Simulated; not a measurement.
# Energy of BN along a strain of the cell

System: BN (P1, 4 atoms in the cell).
Method: DFT PBE, scalar-relativistic, plane waves, PAW, no spin polarisation.

The 7 runs differ only in the geometry, by a strain of the cell at fixed fractional positions. Against run 4, the strain is εxx = η and εzz = η. The structure derives from a Materials Project entry.

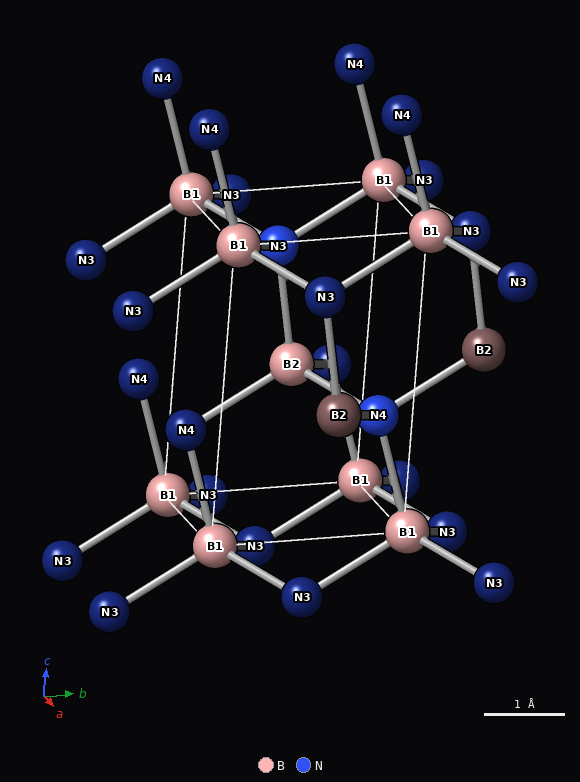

Figure 1. The structure of run 4 (ball-and-stick view of the cell of the calculation, seen slightly off an axis; neighbours outside the cell are drawn fainter; atoms are numbered from 1 in the order of the input).

## Input of run 4
```yaml
crystal:
  lattice:
    - [0.0, -1.8123937734, -1.8123937734]
    - [-1.8123937734, 0.0, -1.8123937734]
    - [1.8123937734, 1.8123937734, -3.6247875468]
  atoms:
    - { symbol: B, position: [-0.004798101, 0.021393233, 0.0] }
    - { symbol: B, position: [0.504798101, 0.478606767, 0.5] }
    - { symbol: "N", position: [0.3700897898, 0.3968930928, 0.875] }
    - { symbol: "N", position: [0.8799102102, 0.8531069072, 0.375] }
basis:
  ecutwfc: 520.0
kpoints:
  mp_grid: { grid: [6, 6, 6] }
hamiltonian:
  xc: pbe
scf:
  occupations: { method: gaussian, width: 0.05 }
output:
  forces: true
  stress: true
  eigenvalues: true
```

Command:
```bash
dft run input.yaml --threads 1 --pin off --max-ram 2048MiB --backend cpu --events-out ev --progress --plain --runs-dir out
```

Lattice vectors (Å) and fractional positions of run 4:
```
   0.000000   -1.812394   -1.812394
  -1.812394    0.000000   -1.812394
   1.812394    1.812394   -3.624788
B  -0.004798  0.021393 -0.000000
B   0.504798  0.478607  0.500000
N   0.370090  0.396893  0.875000
N   0.879910  0.853107  0.375000
```

Run 6 differs from it as follows:
```diff
-    - [0.0, -1.8123937734, -1.8123937734]
-    - [-1.8123937734, 0.0, -1.8123937734]
-    - [1.8123937734, 1.8123937734, -3.6247875468]
+    - [0.0, -1.8123937734, -1.8607846871]
+    - [-1.8607846871, 0.0, -1.8607846871]
+    - [1.8607846871, 1.8123937734, -3.7215693743]
```

## Results, with one run withheld

| run | strain parameter η (%) | free energy per atom, from the lowest run given (meV) | pressure (GPa) | gap on the mesh (eV) |
| --- | --- | --- | --- | --- |
| 1 | −4.0000 | 60.08 | 35.11 | 4.14 |
| 2 | −2.6700 | 25.80 | 22.12 | 4.24 |
| 3 | −1.3300 | 6.05 | 10.38 | 4.34 |
| 4 | 0.0000 | 0.00 | −0.07 | 4.41 |
| 5 | 1.3300 | 6.38 | −9.42 | 4.19 |
| 6 | 2.6700 | ? | ? | ? |
| 7 | 4.0000 | 52.82 | −25.26 | 3.73 |

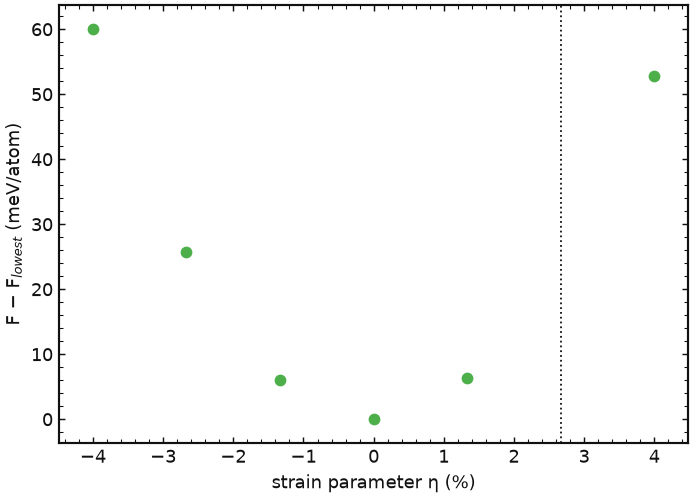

Figure 2. Free energy per atom of the runs given; the dotted line marks run 6.

Fit the runs given and predict run 6.

A cubic polynomial in the coordinate, fitted to the 6 runs given, misses them by at most 0.02 meV per atom. With x = η + 0.4450, it reads F = 0.56509 − 2.9198 x + 3.6269 x² − 0.073213 x³ (meV per atom). At run 6 it gives 24.45 meV per atom, and the run itself gives 24.39. The fit has its minimum at η = −0.0375 %. The gap on the mesh lies between 3.73 eV (run 7) and 4.41 eV (run 4); run 6 has 3.95 eV. These are gaps of this functional on this mesh, which can miss the band edges; they aren't the measured gap.

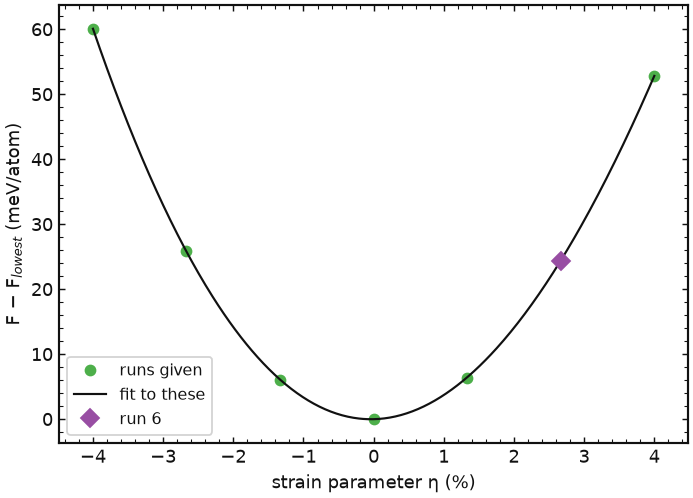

Figure 3. The fit and the withheld run.

## Output, shortened to warnings, some set-up lines, iterations and results (run 6)
```
Basis set: ecut = 520 eV, 673 PW (Γ), exchange–correlation on 40×40×72 points (8 copies of the dense FFT grid, shifted against one another)
Symmetry: 1 space group operations
k-points: 112 of 216 (time reversal used)
Initial density: superposition of atomic densities (neutral atoms: chi_scale 0, normalization atom), corrected by the library's trained network
[...]
SCF iter   1: F=—  HF=-1084.409031 eV  |F-HF|=—  |Δ(HF+E_count)|=         —  Δρ=2.55e-3  dr2=7.96e-4  ethr=1.77e-3  ⟨swp⟩=5.3  Hψ=7074  notcnv=0
SCF iter   2: F=—  HF=-1084.409290 eV  |F-HF|=—  |Δ(HF+E_count)|=   2.59e-4  Δρ=1.22e-3  dr2=1.25e-4  ethr=4.98e-6  ⟨swp⟩=2.0  Hψ=3132  notcnv=0
SCF iter   3: F=—  HF=-1084.409344 eV  |F-HF|=—  |Δ(HF+E_count)|=   5.37e-5  Δρ=6.00e-4  dr2=1.91e-5  ethr=7.79e-7  ⟨swp⟩=2.1  Hψ=2048  notcnv=0
SCF iter   4: F=—  HF=-1084.409393 eV  |F-HF|=—  |Δ(HF+E_count)|=   4.94e-5  Δρ=1.56e-4  dr2=1.32e-6  ethr=1.19e-7  ⟨swp⟩=2.1  Hψ=2241  notcnv=0
SCF iter   5: F=-1084.409396 eV  HF=-1084.409396 eV  |F-HF|=4.17e-8  |Δ(HF+E_count)|=   2.90e-6  Δρ=2.31e-5  dr2=3.61e-8  ethr=8.26e-9  ⟨swp⟩=2.1  Hψ=2180  notcnv=0
SCF iter   6: F=-1084.409396 eV  HF=-1084.409396 eV  |F-HF|=4.93e-9  |Δ(HF+E_count)|=   5.50e-8  Δρ=7.03e-6  dr2=8.25e-9  ethr=2.25e-10  ⟨swp⟩=2.0  Hψ=4923  notcnv=0
SCF 1 converged in 6 iterations: F = -1084.409396 eV  dr2 = 8.25e-9
SCF converged after 6 iterations
Free energy (F): -1084.409396 eV
Harris-Foulkes:  -1084.409396 eV  (|F-HF|=4.93e-9)
Internal energy: -1084.409396 eV  (E = F + TS)
E sigma→0 (E₀):  -1084.409396 eV
Fermi energy:    12.382300 eV
--- Per-component energies (eV) ---
  E_band       = 42.589544
  E_kinetic    = 363.864321
  E_local      = -362.039567  (includes V_loc(G=0)·N_el)
  E_nonlocal   = 112.468603
  E_hartree    = 101.249628
  E_xc         = -185.038997
  E_vxc        = -230.024836  (∫ρ·V_xc dr)
  E_paw        = -412.269688  (= ΣΔE_a)
  E_vpaw       = -44.178018  (= ΣTr[D̂ρ^β])
  E_aug_tail   = 0.000016  (compensation charges beyond the density's cutoff)
  E_ewald      = -702.643713
  E_smearing   = -0.000000  (= −TS)
  E_closure    = 0.000000  (closes the sum)
  Σ components = -1084.409396   (vs F -1084.409396, Δ=0.00e0)
--- Forces (eV/Å), atoms counted from 1 ---
  atom   1  B      0.35717054    -0.07694508     0.28748256
  atom   2  B     -0.37171429     0.07838727    -0.27851293
  atom   3  N      0.49314701    -0.10155425     0.38075199
  atom   4  N     -0.47860385     0.10011278    -0.38972209
  max |Σ_I F_I| component: 7.24e-7 eV/Å
--- Stress (GPa, compression-positive) ---
      -23.179091       0.174058      -0.323595
        0.174061      -7.520635      -0.083396
       -0.323596      -0.083394     -22.781165
  P = ⅓ Tr σ = -17.8270 GPa (-178.270 kbar)
```

Time and hardware: 7 timed runs behind this (PBE single point; inputs of 4 atoms) needed 3.6 to 4.1 s of wall time each (median 4 s), on one thread of Arm Neoverse V1. The hosts were shared with other jobs. The program was a development build.
